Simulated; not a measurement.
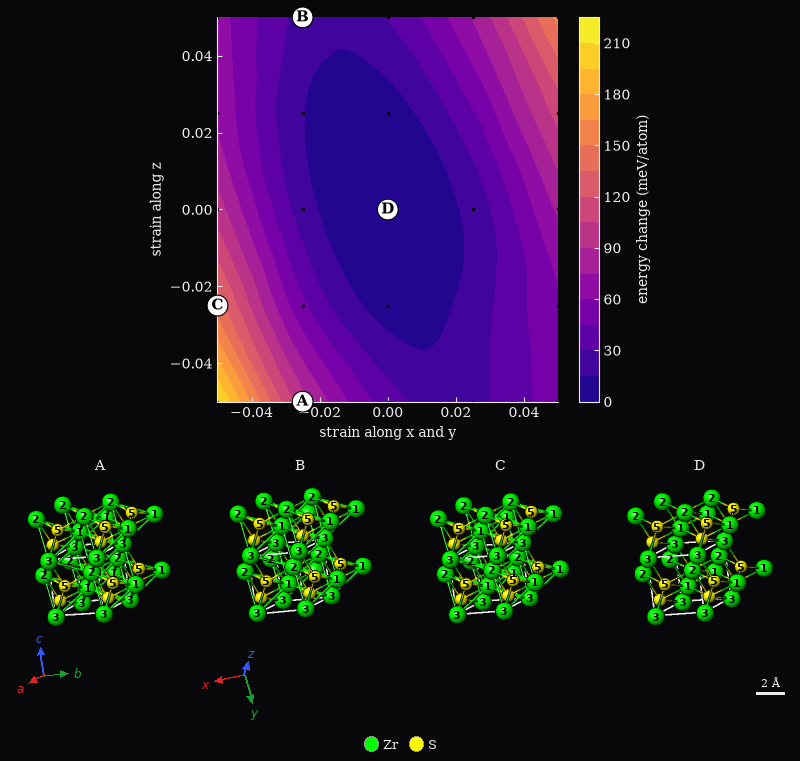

Solid Zr3S2 (R32): the cell is strained equally along x and y and separately along z, with the atoms kept at their fractional coordinates. x, y and z are the Cartesian axes of the input. The map is interpolated between the computed points (dots). The lettered frames are marked on it. The picture is a ball-and-stick view of the cell of the calculation, repeated 2 × 2 × 2 with one cell outlined, seen slightly off an axis.

These are results of DFT PBEsol, scalar-relativistic, plane waves, PAW, not measurements. Settings: plane-wave cutoff 420 eV; k-point mesh 12 × 12 × 12; occupations gaussian; smearing width 0.15 eV; no spin polarisation. Energies (free energies at the smearing named) are counted from the relaxed crystal.

Question: What does the map show?

Answer: In pairs of (strain along x and y; strain along z): the lowest computed point lies at (0.000, 0.000) (0.0 meV/atom), the highest at (−0.050, −0.050) (211.9 meV/atom). The valley is tilted: raising the in-plane strain is made harder by raising the strain along z. Over the ranges scanned the energy rises more along the first axis, the in-plane strain. The pressure runs from −14.1 GPa at (0.050, 0.050) to 27.8 GPa at (−0.050, −0.050). The frames lie at A (−0.025, −0.050): 96.2 meV/atom, B (−0.025, 0.050): 24.7 meV/atom, C (−0.050, −0.025): 142.6 meV/atom, D (0.000, 0.000): 0.0 meV/atom.

Time and hardware: 23 of the runs behind this (PBEsol single point; inputs of 5 atoms) needed 8.9 to 26 s of wall time each (median 11 s), on 1 to 2 threads of Intel Xeon 6975P-C (Granite Rapids). Launch command of the longest: `dft run input.yaml --threads 1 --pin off --max-ram 2560MiB --backend cpu --events-out ev --progress --plain --runs-dir out`. The hosts were shared, so the times are rough. The program was a development build.
